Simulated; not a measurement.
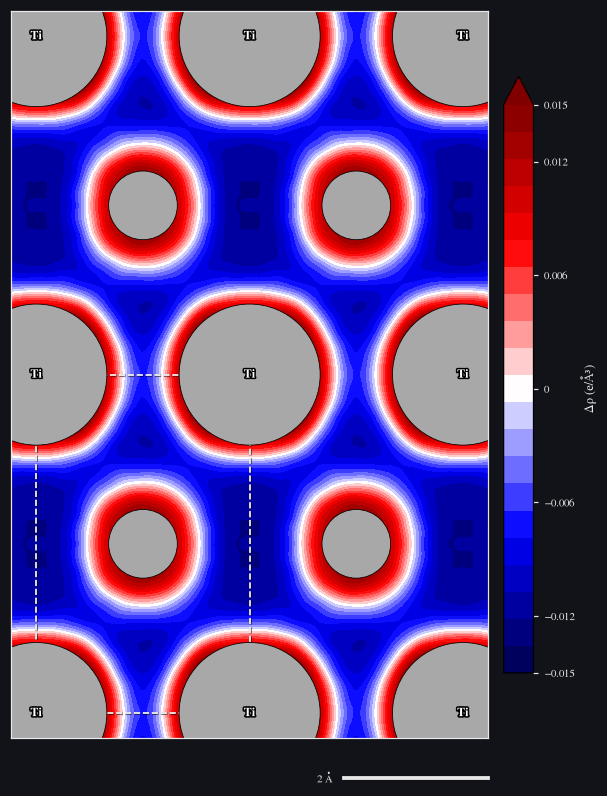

Ti. Difference of the valence pseudo-densities of two functionals at the same geometry, on the (100) plane of the calculation cell: BLYP less r2SCAN.

Space group P6₃/mmc.

Both computed with an electronic-structure code (plane waves, PAW), on the same k-point mesh. Grey discs cover the atomic cores.

What does the difference map show?

Against r2SCAN, BLYP gives more density around Ti (+0.004 e/Å³ on average at 1.1 Å from the nucleus) and a change of −0.007 e/Å³ at the midpoint of Ti–Ti.

Wall times with 2 atoms in the input: BLYP band structure, 1.2 s; r2SCAN band structure, 2.2 s. They ran on 2 threads of Arm Neoverse V1. Each time covers all that its run computed. The hosts were shared, and the program was a development build.
